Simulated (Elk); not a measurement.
Ba$_{2}$N: density-of-states calculation

- system: Ba$_{2}$N (3 atoms in the cell)
- method: DFT, PBE, all-electron APW+lo, Dirac cores, scalar-relativistic bands, no spin polarisation (Elk 11.2.3 (patched build))

The structure derives from an entry of the Crystallography Open Database.

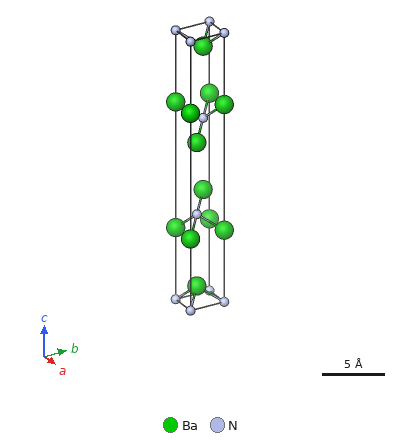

**Figure 1.** The structure as given in the input (ball-and-stick view of the cell 3 times as large as that of the calculation, set on its symmetry axes, seen slightly off an axis). An atom can appear more than once, as a periodic image. Near neighbours in the periodic cell (some may lie outside the picture): Ba has 3 N at 2.77 Å; N has 6 Ba at 2.77 Å.

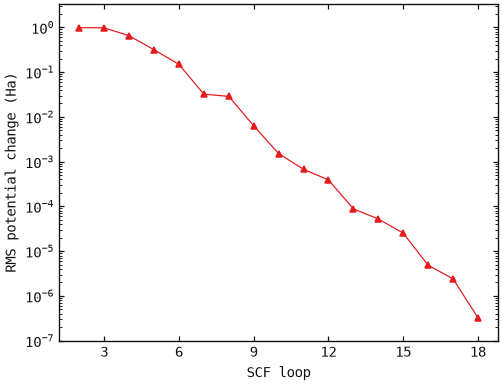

**Figure 2.** Convergence of the self-consistent field: RMS potential change against the SCF loop. The residual falls at every step.

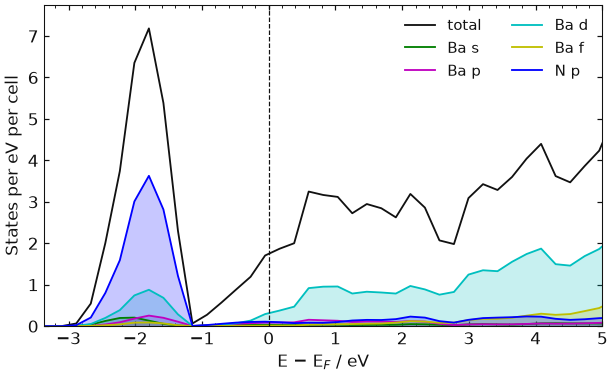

**Figure 3.** Density of states (resolved by atom and angular momentum inside the muffin-tin spheres), with energies from the Fermi level.

These pictures come from the run below.

Input file (elk.in):
```
tasks
  0
  10

xctype
  20

rgkmax
  7.0

gmaxvr
  12.0

lmaxapw
  8

lmaxo
  6

lmaxi
  3

nrmtscf
  1.5

nempty
  10

epspot
  1e-06

epsengy
  1e-05

maxscl
  120

lradstp
  4

swidth
  0.001

sppath
  './'

avec
  3.80685327806 2.19788776489 14.12570278158
  -3.80685327806 2.19788776489 14.12570278158
  0.00000000000 -4.39577552977 14.12570278158

atoms
  2
  'Ba.in'
  2
  0.266470000000 0.266470000000 0.266470000000   0.000 0.000 0.000
  0.733530000000 0.733530000000 0.733530000000   0.000 0.000 0.000
  'N.in'
  1
  0.000000000000 0.000000000000 0.000000000000   0.000 0.000 0.000

ngridk
  6 6 6

wplot
  150 100 1
  -0.45 0.75
```

Run as:
```bash
OMP_NUM_THREADS=1 elk
```

Standard output:
```
┌─────────────────────────────────┐
│ Elk code version 11.2.3 started │
└─────────────────────────────────┘

Info(readinput): the functional depends on the density's gradient
 twice the muffin-tin radial points are taken where nrmtscf is not given

┌──────────────────┐
│ Current task : 0 │
└──────────────────┘

┌───────────────────┐
│ Current task : 10 │
└───────────────────┘

Info(writedos):
 Total density of states written to TDOS.OUT

 Partial density of states written to PDOS_Sss_Aaaaa.OUT
 for all species and atoms

 Spin-quantisation axis :    0.000000000       0.000000000       1.000000000

 Eigenvalues of a random matrix symmetrised with the site
 symmetries in the Yₗₘ basis written to ELMIREP.OUT for all
 species and atoms. Degenerate eigenvalues correspond to
 irreducible representations of each site symmetry group

 Interstitial density of states written to IDOS.OUT

 Fermi energy is at zero in plots

 DOS units are states/Hartree/unit cell

┌──────────────────┐
│ Elk code stopped │
└──────────────────┘
```

INFO.OUT (set-up, first and last loops):
```
┌─────────────────────────┐
│ Elk code version 11.2.3 │
└─────────────────────────┘

All units are atomic (Hartree, Bohr, etc.)

┌─────────────────────────────────────────────────┐
│ Ground-state run starting from atomic densities │
└─────────────────────────────────────────────────┘

Lattice vectors :
   3.806853278       2.197887765       14.12570278
  -3.806853278       2.197887765       14.12570278
   0.000000000      -4.395775530       14.12570278

Reciprocal lattice vectors :
  0.8252465814      0.4764563359      0.1482683824
 -0.8252465814      0.4764563359      0.1482683824
 -0.1516138105E-16 -0.9529126718      0.1482683825

Unit cell volume      :    709.1416028
Brillouin zone volume :   0.3497893968

Muffin-tin inner radius fraction :   0.1000000000E-01

Nuclei treated as point charges

Species : 1 (Ba)
 parameters loaded from : Ba.in
 name : barium
 nuclear charge    :   -56.00000000
 electronic charge :    56.00000000
 atomic mass :    250331.8071
 muffin-tin radius :    3.020000000
 number of radial points in muffin-tin :   1049
 inner part over the whole radius :   0.9677600028E-02
 number on inner part of muffin-tin    :    757
 approximate nuclear radius :   0.9171481901E-04
 number of mesh points to nuclear radius :    394
 atomic positions (lattice), magnetic fields (Cartesian) :
  1 :   0.26647000  0.26647000  0.26647000    0.00000000  0.00000000  0.00000000
  2 :  -0.26647000 -0.26647000 -0.26647000    0.00000000  0.00000000  0.00000000

Species : 2 (N)
 parameters loaded from : N.in
 name : nitrogen
 nuclear charge    :   -7.000000000
 electronic charge :    7.000000000
 atomic mass :    25532.65216
 muffin-tin radius :    1.940000000
 number of radial points in muffin-tin :    449
 inner part over the whole radius :   0.8751021594E-02
 number on inner part of muffin-tin    :    309
 approximate nuclear radius :   0.4939692610E-04
 number of mesh points to nuclear radius :    136
 atomic positions (lattice), magnetic fields (Cartesian) :
  1 :   0.00000000  0.00000000  0.00000000    0.00000000  0.00000000  0.00000000

Total number of atoms per unit cell :    3
Total muffin-tin volume :    261.3327566
 ratio of muffin-tin to unit cell volume :   0.3685198493

Spin treatment :
 spin-unpolarised

Number of Bravais lattice symmetries :   12
Number of crystal symmetries         :   12
Crystal has inversion symmetry
Real symmetric eigensolver will be used

k-point grid :      6     6     6
k-point offset :    0.000000000       0.000000000       0.000000000
k-point set is reduced with full crystal symmetry group
Total number of k-points :       32

Muffin-tin radius times maximum |G+k| :    7.000000000
 using average radius
Maximum |G+k| for APW functions       :    2.631578947
Maximum (1/2)|G+k|²                   :    3.462603878
Maximum |G| for potential and density :    12.00000000
Constant for pseudocharge density :    9
 order of it for each species :   16  16
 order of it for pair densities of each species (exact exchange by exxq0 0: 16) :   13   4
Radial integration step length :    4

G-vector grid sizes :     60    60    60
Number of G-vectors :    20735

Maximum angular momentum used for
 APW functions            :    8
 outer part of muffin-tin :    6
 inner part of muffin-tin :    3

Total nuclear charge    :   -119.0000000
Total core charge       :    74.00000000
Total valence charge    :    45.00000000
Total excess charge     :    0.000000000
Total electronic charge :    119.0000000

Effective Wigner radius, rₛ :    1.124689044

Number of empty states         :     30
Total number of valence states :     53
Total number of core states    :     74

Third-order local-orbitals added for an l without core states : T
Total number of local-orbitals :     72

Exchange-correlation functional :     20     0     0
 Perdew-Burke-Ernzerhof, Phys. Rev. Lett. 77, 3865 (1996)
 gradient requirement :    1
 generalised gradient approximation (GGA)

Smearing type :    3
 Fermi-Dirac
Smearing width :   0.1000000000E-02
Effective electronic temperature (K) :    315.7750248

Mixing type :    3
 Broyden mixing, J. Phys. A: Math. Gen. 17, L317 (1984)

Kohn-Sham potential initialised from atomic data

┌──────────────────────────────┐
│ Self-consistent loop started │
└──────────────────────────────┘

┌─────────────────┐
│ Loop number : 1 │
└─────────────────┘

Energies :
 Fermi                       :     0.92319605544823E-01
 sum of occupied eigenvalues :     -10066.588133673
 electron kinetic            :      17431.173822159
 core electron kinetic       :      16891.500304296
 Coulomb                     :     -33361.143834451
 Coulomb potential           :     -26951.753136631
 nuclear-nuclear             :     -1240.9911737420
 electron-nuclear            :     -37309.323990823
 Hartree                     :      5189.1713301137
 Madelung                    :     -19885.267266135
 xc potential                :     -546.00881920100
 exchange                    :     -397.80426889961
 correlation                 :     -6.3400146164381
 electron entropic           :    -0.29705647718837E-03
 total energy                :     -16334.114592864

Charges :
 core                        :    74.00000000
 valence                     :    45.00000000
 interstitial                :    3.256467247
 muffin-tins (core leakage)
  species : 1 (Ba)
   atom 1                    :    53.95698836     (  0.3074142754E-06)
   atom 2                    :    53.95698836     (  0.3074142754E-06)
  species : 2 (N)
   atom 1                    :    7.829556025     ( -0.9193793091E-06)
 total in muffin-tins        :    115.7435328
 total calculated charge     :    118.9961705
 total charge                :    119.0000000
 error                       :   0.3829546853E-02

┌─────────────────┐
│ Loop number : 2 │
└─────────────────┘

Energies :
 Fermi                       :     0.93972837632557E-01
 sum of occupied eigenvalues :     -10066.415261611
 electron kinetic            :      17431.276848257
 core electron kinetic       :      16891.546647464
 Coulomb                     :     -33361.161966516
 Coulomb potential           :     -26951.978911691
 nuclear-nuclear             :     -1240.9911737420
 electron-nuclear            :     -37309.128898006
 Hartree                     :      5188.9581052317
 Madelung                    :     -19885.172510670
 xc potential                :     -545.71319817720
 exchange                    :     -397.78595950060
 correlation                 :     -6.3399144550175
 electron entropic           :    -0.28205879642256E-03
 total energy                :     -16334.011274273

Charges :
 core                        :    74.00000000
 valence                     :    45.00000000
 interstitial                :    3.281053009
 muffin-tins (core leakage)
  species : 1 (Ba)
   atom 1                    :    53.96240924     (  0.3066982330E-06)
   atom 2                    :    53.96240924     (  0.3066982330E-06)
  species : 2 (N)
   atom 1                    :    7.794128513     ( -0.9192301840E-06)
 total in muffin-tins        :    115.7189470
 total calculated charge     :    118.9961946
 total charge                :    119.0000000
 error                       :   0.3805417151E-02

RMS change in Kohn-Sham potential (target) :   0.9847929516     (  0.1000000000E-05)
Absolute change in total energy (target)   :   0.1033185910     (  0.1000000000E-04)

[... loops left out ...]

┌──────────────────┐
│ Loop number : 18 │
└──────────────────┘

Energies :
 Fermi                       :     0.19603797340237
 sum of occupied eigenvalues :     -10053.233913847
 electron kinetic            :      17430.899013369
 core electron kinetic       :      16891.001175152
 Coulomb                     :     -33360.812216483
 Coulomb potential           :     -26957.189072087
 nuclear-nuclear             :     -1240.9911737420
 electron-nuclear            :     -37302.944975987
 Hartree                     :      5183.1239332468
 Madelung                    :     -19882.217680439
 xc potential                :     -526.94385512878
 exchange                    :     -397.28250854726
 correlation                 :     -6.3426999340437
 electron entropic           :    -0.15256372359036E-03
 total energy                :     -16333.538564158

Charges :
 core                        :    74.00000000
 valence                     :    45.00000000
 interstitial                :    4.019369763
 muffin-tins (core leakage)
  species : 1 (Ba)
   atom 1                    :    54.16850318     (  0.2847482676E-06)
   atom 2                    :    54.16850318     (  0.2847482676E-06)
  species : 2 (N)
   atom 1                    :    6.643623880     ( -0.9177790710E-06)
 total in muffin-tins        :    114.9806302
 total calculated charge     :    118.9972772
 total charge                :    119.0000000
 error                       :   0.2722814713E-02

RMS change in Kohn-Sham potential (target) :   0.3266916352E-06 (  0.1000000000E-05)
Absolute change in total energy (target)   :   0.7324430044E-05 (  0.1000000000E-04)

Convergence targets achieved

┌──────────────────┐
│ Loop number : 19 │
└──────────────────┘

Energies :
 Fermi                       :     0.19603785289004
 sum of occupied eigenvalues :     -10053.233923542
 electron kinetic            :      17430.899002793
 core electron kinetic       :      16891.001169277
 Coulomb                     :     -33360.812209738
 Coulomb potential           :     -26957.189066296
 nuclear-nuclear             :     -1240.9911737420
 electron-nuclear            :     -37302.944968847
 Hartree                     :      5183.1239328516
 Madelung                    :     -19882.217676590
 xc potential                :     -526.94386003948
 exchange                    :     -397.28250850892
 correlation                 :     -6.3426999352495
 electron entropic           :    -0.15256428278607E-03
 total energy                :     -16333.538567953

Charges :
 core                        :    74.00000000
 valence                     :    45.00000000
 interstitial                :    4.019369411
 muffin-tins (core leakage)
  species : 1 (Ba)
   atom 1                    :    54.16850319     (  0.2847495253E-06)
   atom 2                    :    54.16850319     (  0.2847495253E-06)
  species : 2 (N)
   atom 1                    :    6.643624201     ( -0.9177795648E-06)
 total in muffin-tins        :    114.9806306
 total calculated charge     :    118.9972772
 total charge                :    119.0000000
 error                       :   0.2722815580E-02

┌──────────────────────────────┐
│ Self-consistent loop stopped │
└──────────────────────────────┘

Wrote STATE.OUT
```

File EVALCORE.OUT:
```
Species :    1 (Ba), atom :    1
 n =  1, l =  0, k =  1 :   -1367.787086
 n =  2, l =  0, k =  1 :   -215.7719141
 n =  2, l =  1, k =  1 :   -203.2194901
 n =  2, l =  1, k =  2 :   -189.1901012
 n =  3, l =  0, k =  1 :   -45.22675082
 n =  3, l =  1, k =  1 :   -39.96066372
 n =  3, l =  1, k =  2 :   -37.24864226
 n =  3, l =  2, k =  2 :   -28.01464321
 n =  3, l =  2, k =  3 :   -27.43652639
 n =  4, l =  0, k =  1 :   -8.544847171
 n =  4, l =  1, k =  1 :   -6.630762549
 n =  4, l =  1, k =  2 :   -6.065580632

Species :    1 (Ba), atom :    2
 n =  1, l =  0, k =  1 :   -1367.787086
 n =  2, l =  0, k =  1 :   -215.7719141
 n =  2, l =  1, k =  1 :   -203.2194901
 n =  2, l =  1, k =  2 :   -189.1901012
 n =  3, l =  0, k =  1 :   -45.22675082
 n =  3, l =  1, k =  1 :   -39.96066372
 n =  3, l =  1, k =  2 :   -37.24864226
 n =  3, l =  2, k =  2 :   -28.01464321
 n =  3, l =  2, k =  3 :   -27.43652639
 n =  4, l =  0, k =  1 :   -8.544847171
 n =  4, l =  1, k =  1 :   -6.630762549
 n =  4, l =  1, k =  2 :   -6.065580632

Species :    2 (N), atom :    1
 n =  1, l =  0, k =  1 :   -13.61688211
```

File LINENGY.OUT:
```
Species : 1 (Ba), atom : 1
 APW functions :
  l = 0, energy derivative = 0 :   0.1500000000
  l = 1, energy derivative = 0 :   0.1500000000
  l = 2, energy derivative = 0 :   0.1500000000
  l = 3, energy derivative = 0 :   0.1500000000
  l = 4, energy derivative = 0 :   0.1500000000
  l = 5, energy derivative = 0 :   0.1500000000
  l = 6, energy derivative = 0 :   0.1500000000
  l = 7, energy derivative = 0 :   0.1500000000
  l = 8, energy derivative = 0 :   0.1500000000
 local-orbital functions :
  l.o. = 1, l = 0, energy derivative = 0 :   0.1500000000
  l.o. = 1, l = 0, energy derivative = 1 :   0.1500000000
  l.o. = 2, l = 1, energy derivative = 0 :   0.1500000000
  l.o. = 2, l = 1, energy derivative = 1 :   0.1500000000
  l.o. = 3, l = 2, energy derivative = 0 :   0.1500000000
  l.o. = 3, l = 2, energy derivative = 1 :   0.1500000000
  l.o. = 4, l = 2, energy derivative = 0 :   0.1500000000
  l.o. = 4, l = 2, energy derivative = 0 :   -2.882164862
  l.o. = 5, l = 0, energy derivative = 0 :   0.1500000000
  l.o. = 5, l = 0, energy derivative = 0 :  -0.8279774397
  l.o. = 6, l = 1, energy derivative = 0 :   0.1500000000
  l.o. = 6, l = 1, energy derivative = 0 :  -0.2599561470
  l.o. = 7, l = 3, energy derivative = 0 :   0.5000000000
  l.o. = 7, l = 3, energy derivative = 1 :   0.5000000000
  l.o. = 8, l = 3, energy derivative = 0 :   0.5000000000
  l.o. = 8, l = 3, energy derivative = 1 :   0.5000000000
  l.o. = 8, l = 3, energy derivative = 2 :   0.5000000000

Species : 1 (Ba), atom : 2
 APW functions :
  l = 0, energy derivative = 0 :   0.1500000000
  l = 1, energy derivative = 0 :   0.1500000000
  l = 2, energy derivative = 0 :   0.1500000000
  l = 3, energy derivative = 0 :   0.1500000000
  l = 4, energy derivative = 0 :   0.1500000000
  l = 5, energy derivative = 0 :   0.1500000000
  l = 6, energy derivative = 0 :   0.1500000000
  l = 7, energy derivative = 0 :   0.1500000000
  l = 8, energy derivative = 0 :   0.1500000000
 local-orbital functions :
  l.o. = 1, l = 0, energy derivative = 0 :   0.1500000000
  l.o. = 1, l = 0, energy derivative = 1 :   0.1500000000
  l.o. = 2, l = 1, energy derivative = 0 :   0.1500000000
  l.o. = 2, l = 1, energy derivative = 1 :   0.1500000000
  l.o. = 3, l = 2, energy derivative = 0 :   0.1500000000
  l.o. = 3, l = 2, energy derivative = 1 :   0.1500000000
  l.o. = 4, l = 2, energy derivative = 0 :   0.1500000000
  l.o. = 4, l = 2, energy derivative = 0 :   -2.882164862
  l.o. = 5, l = 0, energy derivative = 0 :   0.1500000000
  l.o. = 5, l = 0, energy derivative = 0 :  -0.8279774397
  l.o. = 6, l = 1, energy derivative = 0 :   0.1500000000
  l.o. = 6, l = 1, energy derivative = 0 :  -0.2599561470
  l.o. = 7, l = 3, energy derivative = 0 :   0.5000000000
  l.o. = 7, l = 3, energy derivative = 1 :   0.5000000000
  l.o. = 8, l = 3, energy derivative = 0 :   0.5000000000
  l.o. = 8, l = 3, energy derivative = 1 :   0.5000000000
  l.o. = 8, l = 3, energy derivative = 2 :   0.5000000000

Species : 2 (N), atom : 1
 APW functions :
  l = 0, energy derivative = 0 :   0.1500000000
  l = 1, energy derivative = 0 :   0.1500000000
  l = 2, energy derivative = 0 :   0.1500000000
  l = 3, energy derivative = 0 :   0.1500000000
  l = 4, energy derivative = 0 :   0.1500000000
  l = 5, energy derivative = 0 :   0.1500000000
  l = 6, energy derivative = 0 :   0.1500000000
  l = 7, energy derivative = 0 :   0.1500000000
  l = 8, energy derivative = 0 :   0.1500000000
 local-orbital functions :
  l.o. = 1, l = 0, energy derivative = 0 :   0.1500000000
  l.o. = 1, l = 0, energy derivative = 1 :   0.1500000000
  l.o. = 2, l = 1, energy derivative = 0 :   0.1500000000
  l.o. = 2, l = 1, energy derivative = 1 :   0.1500000000
  l.o. = 3, l = 0, energy derivative = 0 :   0.1500000000
  l.o. = 3, l = 0, energy derivative = 0 :  -0.1038322236
  l.o. = 4, l = 1, energy derivative = 0 :   0.1500000000
  l.o. = 4, l = 1, energy derivative = 1 :   0.1500000000
  l.o. = 4, l = 1, energy derivative = 2 :   0.1500000000
```

Results in brief:

```tsv
quantity	value
outcome	converged
space group (tolerance 0.01 Å)	R-3m (166)
total energy	−16333.538568 hartree
Fermi energy	0.196038 hartree
hardware	1 thread of AMD EPYC (Zen 3), 32 GiB of memory available, shared host
wall time	39 s
peak memory	0.12 GiB
```
